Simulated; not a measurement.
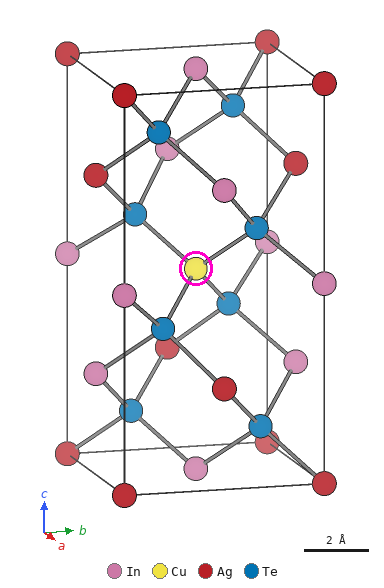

An orthographic ball-and-stick view of the structure, slightly off an axis. The lines enclose the conventional unit cell; boundary atoms appear with their images.

The composition is In4CuAg3Te8.

### In how many dimensions do the bonds extend?

The bonds build a three-dimensional framework.

### Describe the circled atom and its bonds.

It is the only copper atom in the cell, bonded to four Te in a tetrahedral arrangement at about 2.7 Å.

Provenance: a structure listed in the Materials Project. Earlier steps of the study may have refined or changed the cell and positions. A calculation with the program used it as input.

Time and hardware: the run behind this (16 atoms in its input) took 3.9 min of wall time on one thread of Arm Neoverse V2. The host was shared, and the program was a development build.
